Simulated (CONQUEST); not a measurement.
# ZnAg (Pm-3m) in CONQUEST: reference runs

Aim: a first look at ZnAg with PBE, on the cell as given and on a disturbed one.

All numbers are computed with CONQUEST 1.3; they aren't measurements. Logs are shortened: lines on timing, memory, paths and dates and some standing lists are left out, and cuts for length are marked.

### Step 1. The structure

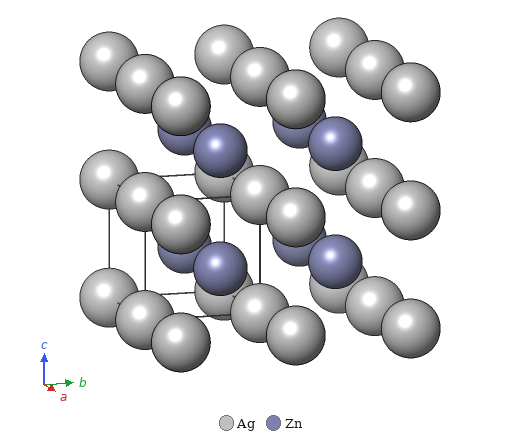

The structure, seen slightly off an axis (silver light grey, zinc blue).

### Step 2. Single point, PBE

The input, Conquest_input:

```
IO.Title ZnAg
IO.Coordinates coords.dat
IO.FractionalAtomicCoords T
IO.Iprint 2
IO.Iprint_init 1
General.NumberOfSpecies 2
General.PseudopotentialType hamann
AtomMove.TypeOfRun static
AtomMove.FullStress T
Grid.GridCutoff 120
DM.SolutionMethod diagon
Diag.MPMesh T
Diag.GammaCentred T
Diag.MPMeshX 8
Diag.MPMeshY 8
Diag.MPMeshZ 8
Diag.kT 0.00183747
minE.SCTolerance 1e-6
SC.MaxIters 100
IO.AtomChargeOutput T
IO.DumpChargeDensity T
IO.DumpTotPot T
%block ChemicalSpeciesLabel
1 107.870 Ag
2 65.390 Zn
%endblock
```

The input, coords.dat:

```
    5.9639756493     0.0000000000     0.0000000000
    0.0000000000     5.9639756493     0.0000000000
    0.0000000000     0.0000000000     5.9639756493
2
  0.0000000000   0.0000000000   0.0000000000 1 T T T
  0.5000000000   0.5000000000   0.5000000000 2 T T T
```

Potentials or basis: PseudoDojo NC PBE, DZP, grid cutoff 120 Ha.

Launch:

```sh
Conquest
```

Output:

```text
Simulation cell dimensions:     5.9640 a0 x     5.9640 a0 x     5.9640 a0

      Atomic coordinates (a0)
         Atom         X         Y         Z  Species
            1    0.0000    0.0000    0.0000        1
            2    2.9820    2.9820    2.9820        2

         Monkhorst-Pack mesh:   8 x   8 x   8 gamma-centred
        This calculation includes non-local pseudopotentials,
         with a maximum core radius of      7.33347369

    Job title: ZnAg
    Job to be run: static calculation

    Ground state search:
      Support functions represented with PAO basis
      1:1 PAO to SF mapping
      Non-spin-polarised electrons
      Solving for the K matrix using diagonalisation
      Using Fermi-Dirac smearing

    Integration grid size:     32 x   32 x   32

    Integration grid spacing:  0.186 a0 x 0.186 a0 x 0.186 a0

    Number of species:  2
    --------------------------------------------------------
    |   #  mass (au)  Charge (e)  SF Rad (a0)  NSF  Label  |
    --------------------------------------------------------
    |   1    107.870      19.000        7.641   19  Ag     |
    |   2     65.390      20.000        6.523   19  Zn     |
    --------------------------------------------------------
          SCF tolerance:                 0.00000100
          SCF iterations:               100

    The functional used will be GGA PBE96

           radial cut-off to be used is taken to be max PAO cut-off radius for this species:    7.333474

           greatest ang. mom. for making density from PAOs:  2

           radial cut-off to be used is taken to be max PAO cut-off radius for this species:    6.252882

           greatest ang. mom. for making density from PAOs:  2
    Minimum blocs/proc is      512. Maximum blocs/proc is      512
    set_atom_dens: In set_atomic_density, electrons :      39.000000000000
 matrix_size & matrix_size_padH =           38          38

    Screened ion int: energy:    -308.587363625536 Ha

    new_SC_potl: Starting.  Tolerance:  0.10000E-05

    PulayMixSC: Starting Pulay mixing, A_up =  0.500 A_dn =  0.500
    PulayMixSC: Spin non-polarised calculation.
          Harris-Foulkes Energy            :      -364.064328908327639 Ha
          GroundState Energy (E-(1/2)TS)   :      -364.064420893961426 Ha
          Free Energy (E-TS)               :      -364.064512879595213 Ha
          DFT Total Energy                 :      -364.022059540215594 Ha
          Total number of electrons        :        38.999999999998877
    PulayMixSC: Pulay iteration     1 residual:              0.27206E-02
          Harris-Foulkes Energy            :      -364.046535442097365 Ha
          GroundState Energy (E-(1/2)TS)   :      -364.046567659506536 Ha
          Free Energy (E-TS)               :      -364.046599876915707 Ha
          DFT Total Energy                 :      -364.043378627156187 Ha
          Total number of electrons        :        39.000008785020917
    PulayMixSC: Pulay iteration     2 residual:              0.72118E-03
          Harris-Foulkes Energy            :      -364.045399173690214 Ha
          GroundState Energy (E-(1/2)TS)   :      -364.045438659706122 Ha
          Free Energy (E-TS)               :      -364.045478145722029 Ha
          DFT Total Energy                 :      -364.045178238886592 Ha
          Total number of electrons        :        39.000014482715684
    PulayMixSC: Pulay iteration     3 residual:              0.35997E-03
          Harris-Foulkes Energy            :      -364.045311474954360 Ha
          GroundState Energy (E-(1/2)TS)   :      -364.045348796341216 Ha
          Free Energy (E-TS)               :      -364.045386117728071 Ha
          DFT Total Energy                 :      -364.045297583563638 Ha
          Total number of electrons        :        39.000016859158833
    PulayMixSC: Pulay iteration     4 residual:              0.14298E-03
          Harris-Foulkes Energy            :      -364.045301391044575 Ha
          GroundState Energy (E-(1/2)TS)   :      -364.045339057763101 Ha
          Free Energy (E-TS)               :      -364.045376724481571 Ha
          DFT Total Energy                 :      -364.045301364811507 Ha
          Total number of electrons        :        39.000018956153909
    PulayMixSC: Pulay iteration     5 residual:              0.52315E-05
          Harris-Foulkes Energy            :      -364.045301179058583 Ha
          GroundState Energy (E-(1/2)TS)   :      -364.045338844725336 Ha
          Free Energy (E-TS)               :      -364.045376510392089 Ha
          DFT Total Energy                 :      -364.045301175593522 Ha
          Total number of electrons        :        39.000018318681498
    PulayMixSC: Pulay iteration     6 residual:              0.64268E-06
    PulayMixSC: Reached SCF tolerance of  0.64268E-06 after      6 iterations
      | Number of electrons      =        39.000018
      |* band energy as 2Tr[K.H] =       -56.666096744037418 Ha
      |  screened ion-ion energy =      -308.587363625536227 Ha
      |  Ha correction           =         2.136699540009412 Ha
      |  XC correction           =        -0.928531745704737 Ha
      | GS Energy as E-(1/2)TS   =      -364.045338844725336 Ha
      | Free Energy as E-TS      =      -364.045376510392089 Ha
      |* Harris-Foulkes energy   =      -364.045301179058583 Ha
      |* DFT total energy        =      -364.045301175593522 Ha
      |  estimated accuracy      =        -0.000000003465061 Ha

    force: Forces on atoms (Ha/a0)
    force:  Atom   X              Y              Z
    force:     1   0.0000000000  -0.0000000000   0.0000000000
    force:     2   0.0000000000  -0.0000000000  -0.0000000000

    force: Maximum force :        0.00000000(Ha/a0) on atom         2 in z direction
    force: Force Residual:        0.00000000 Ha/a0
    force: Total stress:         -4.11316332     0.00000000     0.00000000 GPa
                             0.00000000    -4.11316332     0.00000000
                             0.00000000     0.00000000    -4.11316332
    force: Average pressure:      4.11316332 GPa

    force: Finished force
    get_E_and_F: Change in energy during last step of electronic optimisation:  0.21199E-06

    BIBLIOGRAPHY: Please consider citing the following references in the conquest.bib file

    CONQUEST:         Bowler2002pt, Miyazaki2004, Nakata2020
    Basis:            Bowler2019
    DM:               Bowler:2006xr
    Pseudopotentials: Hamann2013, Bowler2019
    XC functional:    Perdew1996
```

Wall time 93 s (1 thread of Intel Xeon Platinum 8375C at 2.90GHz (Ice Lake), shared host); peak memory 0.4 GiB.

Results:

```yaml
Free_energy: -9906.1794 eV
Pressure: 4.1 GPa
Band_gap_on_the_k_mesh: none (metal or under the smearing width)
Mulliken_charges: Ag +0.15; Zn -0.15 e
```

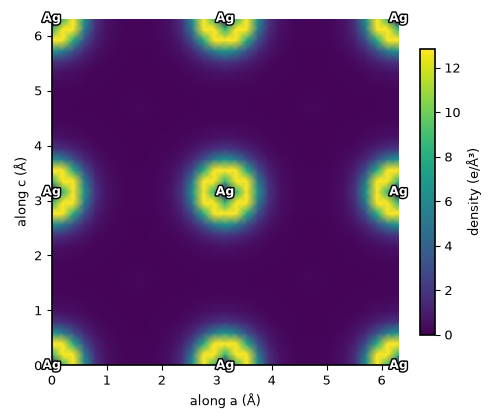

Electron density as the program wrote it (valence pseudo-density) in the ac plane at y = 0.000 (fractional), which holds Ag.

Caveat: Mulliken charges move with the basis; the basis of atomic orbitals isn't converged, which shifts pressures, moduli and gaps.

### Step 3. Single point, PBE (atoms moved at random, drawn with an rms of 0.05 Å)

Conquest_input, as its differences from that of step 2:

```diff
@@ -20,4 +20,2 @@
 IO.AtomChargeOutput T
-IO.DumpChargeDensity T
-IO.DumpTotPot T
 %block ChemicalSpeciesLabel
```

The input, coords.dat:

```
    5.9639756493     0.0000000000     0.0000000000
    0.0000000000     5.9639756493     0.0000000000
    0.0000000000     0.0000000000     5.9639756493
2
  0.0154050000   0.0015670000   0.0091360000 1 T T T
  0.4961390000   0.5062040000   0.4897380000 2 T T T
```

Potentials or basis: PseudoDojo NC PBE, DZP, grid cutoff 120 Ha.

Launch:

```sh
Conquest
```

Run time: 95 s. Hardware: 1 thread of Intel Xeon Platinum 8375C at 2.90GHz (Ice Lake), shared host; peak memory 0.4 GiB.

The run converged. Its results:

```
Pressure               : 4.1 GPa
Band gap on the k mesh : none (metal or under the smearing width)
Mulliken charges       : Ag +0.15; Zn -0.15 e
```

Stress tensor (GPa, compression positive):
```
 4.10 -0.07  0.29
-0.07  4.31  0.02
 0.29  0.02  4.02
```

Levels at points of the mesh, in eV from the Fermi level:
| k point | band 16 | band 17 | band 18 | band 19 | band 20 | band 21 | band 22 | band 23 | band 24 | band 25 |
| --- | --- | --- | --- | --- | --- | --- | --- | --- | --- | --- |
| (0.00, 0.00, 0.00) | -5.45 | -4.31 | -4.31 | -4.31 | 6.04 | 6.05 | 6.06 | 10.78 | 12.09 | 12.11 |
| (0.00, 0.00, 0.50) | -5.15 | -5.08 | -5.01 | -4.43 | -2.52 | 11.10 | 11.15 | 12.60 | 12.62 | 12.78 |
| (0.00, 0.50, 0.00) | -5.19 | -5.08 | -4.99 | -4.43 | -2.52 | 11.11 | 11.15 | 12.58 | 12.58 | 12.81 |
| (0.00, 0.50, 0.50) | -4.51 | -4.51 | -3.95 | -1.37 | -1.37 | 1.52 | 2.47 | 12.36 | 18.06 | 18.56 |
| (0.50, 0.00, 0.00) | -5.15 | -5.09 | -5.01 | -4.43 | -2.52 | 11.09 | 11.15 | 12.60 | 12.62 | 12.78 |
| (0.50, 0.00, 0.50) | -4.51 | -4.51 | -3.94 | -1.37 | -1.37 | 1.52 | 2.47 | 12.35 | 18.05 | 18.54 |
| (0.50, 0.50, 0.00) | -4.51 | -4.51 | -3.95 | -1.37 | -1.37 | 1.51 | 2.48 | 12.35 | 18.06 | 18.56 |
| (0.50, 0.50, 0.50) | -6.14 | -3.92 | -3.92 | 2.09 | 4.42 | 4.46 | 4.62 | 5.02 | 5.18 | 5.23 |

Caveat: Mulliken charges move with the basis; the real-space grid is too coarse here: the forces don't sum to zero and aren't listed, and the energy moves when atoms move against the grid; the basis of atomic orbitals isn't converged, which shifts pressures, moduli and gaps.
